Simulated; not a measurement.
System: AlN, space group P6_3mc (No. 186).

Starting cell:
```xyz
4
Lattice="3.1138 0.0000 0.0000 -1.5569 2.6966 0.0000 0.0000 0.0000 4.9835" Properties=species:S:1:pos:R:3 pbc="T T T"
Al    0.0000    1.7977   -0.0050
Al    1.5569    0.8989    2.4868
N     0.0000    1.7977    1.8987
N     1.5569    0.8989    4.3904
```

Method: static Raman activity and infrared intensity of zone-centre phonons of an insulator with atoms at rest in the given cell, summed over the level, zero field, imaginary frequencies are negative; plane waves with PAW datasets. Level: PBEsol, no spin polarisation.

wave cutoff 420 eV; k mesh 12×12×6; occupations fixed; pressure 0 GPa.

What does the calculation give for the infrared and Raman spectrum of the zone-centre phonons?

The strongest infrared line is at 662.3 cm⁻¹, followed by 605.4 (57 % of it). The strongest Raman line is at 605.4 cm⁻¹, followed by 650.8 (89 % of it) and 662.3 (47 % of it). Two levels are active in both spectra, which rules out an inversion centre.

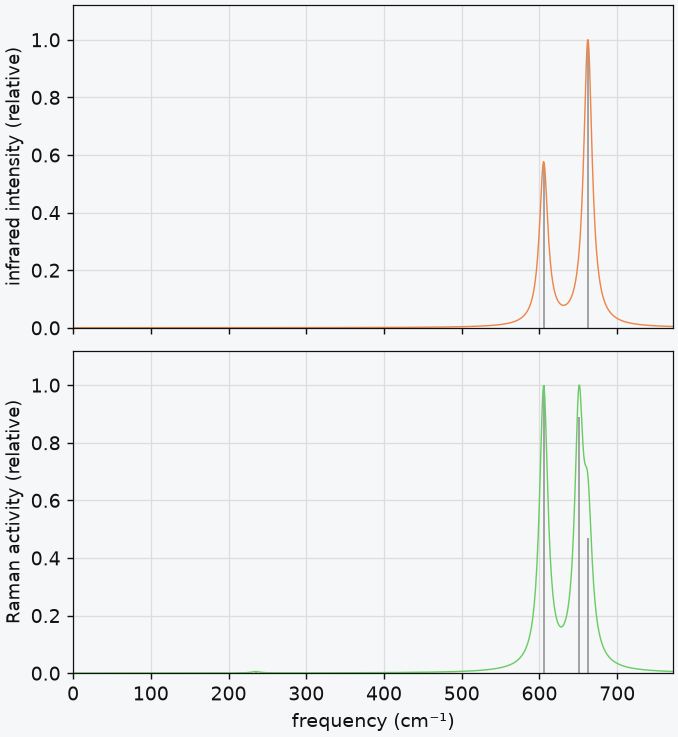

Lines are broadened by Lorentzians of 13 cm⁻¹ full width; each panel is scaled to its strongest line. These are zero-field (TO) frequencies; inactive modes don't show.

Run time: the PBEsol phonon run behind this took 8.4 min of wall time on one thread of Arm Neoverse V2, with a peak memory of 1.6 GiB. Command: `dft run input.yaml --threads 1 --pin off --max-ram 4096MiB --backend cpu --events-out ev --progress --plain --runs-dir out`. The host was shared, and the program was a development build.
